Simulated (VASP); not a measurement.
## Ru: 7 runs along one coordinate

System: Ru (2 atoms in the cell).
Method: Kohn-Sham DFT of a periodic cell, PBEsol, VASP PAW PBE potentials, recommended, no spin polarisation (VASP 6.6.1).

The 7 runs differ only in the geometry, by an even scaling of the cell at fixed fractional positions. The structure derives from an entry of the Crystallography Open Database.

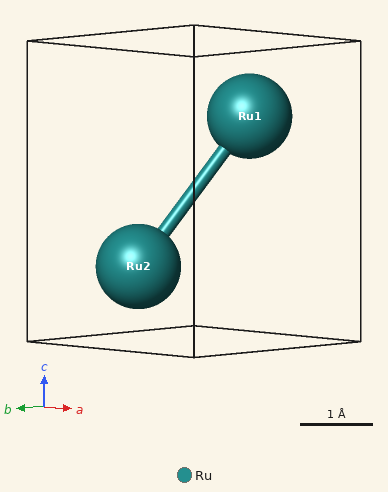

Figure 1. The structure of run 4 (ball-and-stick view of the cell of the calculation, seen at an oblique angle; atoms are numbered from 1 in the order of the input).

### INCAR of run 4
```
PREC = Accurate
ENCUT = 520
EDIFF = 1E-7
ISMEAR = -1
SIGMA = 0.05
LREAL = F
LASPH = T
NELM = 60
ALGO = Normal
ISIF = 2
LWAVE = F
LCHARG = F
GGA = PS
NBANDS = 21
```

### KPOINTS of run 4
```
regular mesh
0
Gamma
  11 11 6
```

### POSCAR of run 4
```
Ru
1.0
    2.7058000000      0.0000000000      0.0000000000
   -1.3529000000      2.3432915376      0.0000000000
    0.0000000000      0.0000000000      4.2819000000
Ru
2
Direct
    0.6666666667      0.3333333333      0.7500000000
    0.3333333333      0.6666666667      0.2500000000
```

Command:
```bash
cat potpaw_PBE.64/Ru_pv/POTCAR > POTCAR
mpirun -np 1 vasp_std > vasp.out
```

Lattice vectors (Å) and fractional positions of run 4:
```
   2.705800    0.000000    0.000000
  -1.352900    2.343292    0.000000
   0.000000    0.000000    4.281900
Ru  0.666667  0.333333  0.750000
Ru  0.333333  0.666667  0.250000
```

Run 6 differs from it as follows:
```diff
-    2.7058000000      0.0000000000      0.0000000000
-   -1.3529000000      2.3432915376      0.0000000000
-    0.0000000000      0.0000000000      4.2819000000
+    2.7414067149      0.0000000000      0.0000000000
+   -1.3707033574      2.3741278572      0.0000000000
+    0.0000000000      0.0000000000      4.3382472512
```

### Results, with one run withheld

| run | volume per atom (Å³) | free energy per atom, from the lowest run given (meV) | pressure (GPa) |
| --- | --- | --- | --- |
| 1 | 12.760 | 28.30 | 16.60 |
| 2 | 13.032 | 7.31 | 8.04 |
| 3 | 13.303 | 0.00 | 0.44 |
| 4 | 13.575 | 4.85 | −6.31 |
| 5 | 13.846 | 20.47 | −12.30 |
| 6 | 14.118 | ? | ? |
| 7 | 14.389 | 79.33 | −22.31 |

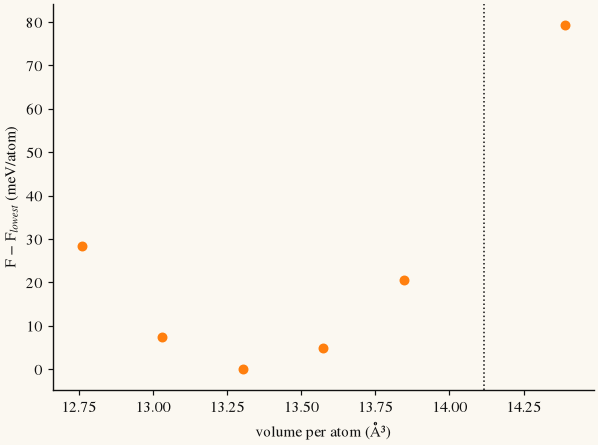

Figure 2. Free energy per atom of the runs given; the dotted line marks run 6.

Estimate the energy of run 6 from the others.

A cubic polynomial in V^(−2/3) (the Birch–Murnaghan form), fitted to the 6 runs given, misses them by at most 0.02 meV per atom. With x = V^(−2/3) − 0.17667 Å⁻², it reads F = 1.5572 − 2548.6 x + 1.0192e+06 x² + 2.4106e+06 x³ (meV per atom). At run 6 it gives 45.70 meV per atom, and the run itself gives 45.66. The slope of the fit gives a pressure −dF/dV of −17.48 GPa there, and the run prints −17.61 GPa. The two needn't agree exactly: the fit is approximate, and the printed stress carries an error of its own. The fit has its minimum at 13.325 Å³ per atom, where V d²F/dV² gives 348 GPa. Cell shape and fractional positions are held, so this is the stiffness under even scaling; the relaxed bulk modulus wasn't computed.

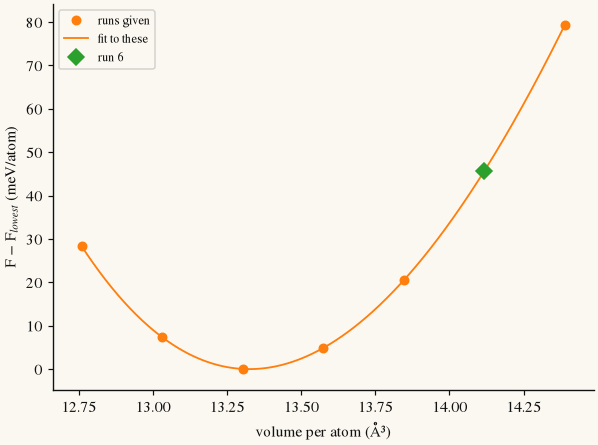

Figure 3. The fit and the withheld run.

### OSZICAR and lines of OUTCAR (run 6)
```
N       E                     dE             d eps       ncg     rms          rms(c)
DAV:   1     0.286195417629E+03    0.28620E+03   -0.17473E+04  2688   0.147E+03
DAV:   2    -0.159019397504E+02   -0.30210E+03   -0.29299E+03  2783   0.443E+02
DAV:   3    -0.218682077283E+02   -0.59663E+01   -0.59225E+01  3153   0.692E+01
DAV:   4    -0.219135201364E+02   -0.45312E-01   -0.45250E-01  3362   0.578E+00
DAV:   5    -0.219142740417E+02   -0.75391E-03   -0.74883E-03  3067   0.643E-01    0.177E+01
DAV:   6    -0.203300727041E+02    0.15842E+01   -0.36487E+00  3163   0.185E+01    0.397E+00
DAV:   7    -0.202569560154E+02    0.73117E-01   -0.59458E-01  3098   0.512E+00    0.788E-01
DAV:   8    -0.202486649709E+02    0.82910E-02   -0.18876E-02  2976   0.115E+00    0.415E-01
DAV:   9    -0.202467592113E+02    0.19058E-02   -0.18564E-03  3088   0.466E-01    0.362E-02
DAV:  10    -0.202467704875E+02   -0.11276E-04   -0.89714E-05  3038   0.947E-02    0.193E-02
DAV:  11    -0.202467703527E+02    0.13478E-06   -0.70161E-06  3028   0.242E-02    0.131E-03
DAV:  12    -0.202467704421E+02   -0.89385E-07   -0.12353E-07  2050   0.327E-03
   1 F= -.20246770E+02 E0= -.20237918E+02  d E =-.177042E-01
[... from OUTCAR:]
  free energy    TOTEN  =       -20.24677044 eV
  energy without entropy =      -20.22906627  energy(sigma->0) =      -20.23791835
 E-fermi :  11.9290     XC(G=0): -14.0406     alpha+bet :-19.2534
  free  energy   TOTEN  =       -20.2467704421 eV
  energy  without entropy=      -20.2290662664  energy(sigma->0) =      -20.23791835
```

Wall-clock times with 2 atoms in the input: PBEsol single point, 21 s; PBEsol equation of state (6 runs), 21 to 32 s each. They ran on one MPI rank of AMD EPYC 7R13 (Zen 3). The times give a sense of scale, and aren't a controlled comparison. The hosts were shared with other jobs, which can slow a run.
